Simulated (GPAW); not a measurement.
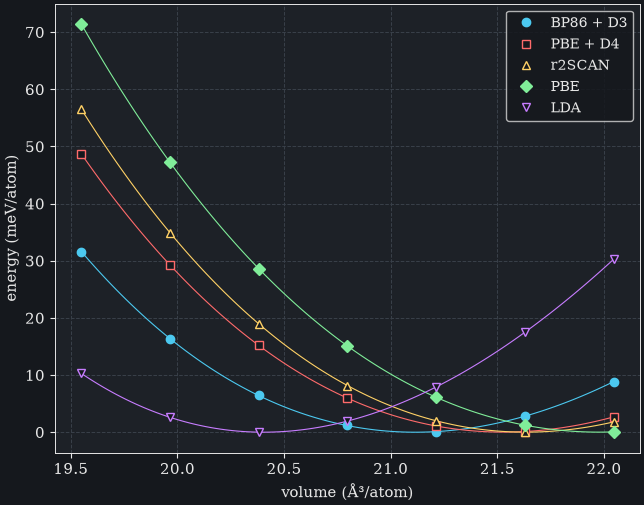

The picture above shows the energy against volume, with one curve for each functional, for BaO (space group Fm-3m).

Computed with GPAW 26.7.0: PAW DFT in plane waves, on a grid or in atomic orbitals, no spin polarisation; energies at scaled volumes of the given cell, shape and fractions fixed, counted from the fit's minimum, third-order Birch-Murnaghan fit. All runs: no spin polarisation.

| setting | value |
| --- | --- |
| occupations | Fermi–Dirac |
| smearing width | 0.05 eV |
| wave cutoff | 800 eV |

Settings that differ: BP86 + D3: k mesh 7×7×7, potentials PAW-data-sets-made-by gpaw-setup-for-the-functional; PBE + D4: k mesh 7×7×7, potentials GPAW-PAW-data-sets-(gpaw-data-1.2.1); r2SCAN: k mesh 8×8×8, potentials GPAW-PAW-data-sets-(gpaw-data-1.2.1); PBE: k mesh 7×7×7, potentials PAW-data-sets-made-by gpaw-setup-for-the-functional; LDA: k mesh 8×8×8, potentials GPAW-PAW-data-sets-(gpaw-data-1.2.1).

Order the curves by fitted equilibrium volume, smallest first.

Answer. LDA 20.403, BP86 + D3 21.115, PBE + D4 21.529, r2SCAN 21.633, PBE 21.977 Å³/atom.

Note: the fit and the printed pressures don't fully agree, or the minimum lies near the end of the range (r2SCAN, PBE).

Wall-clock times with 2 atoms in the input: PBE equation of state, 90 s; PBE+D4 equation of state, 92 s; BP86+D3 equation of state, 92 s; LDA equation of state, 2.4 min; r2SCAN equation of state, 8.3 min. They ran on one thread of Arm Neoverse V2 or Intel Xeon Platinum 8375C (Ice Lake). This isn't a like-for-like benchmark. The hosts were shared with other jobs.
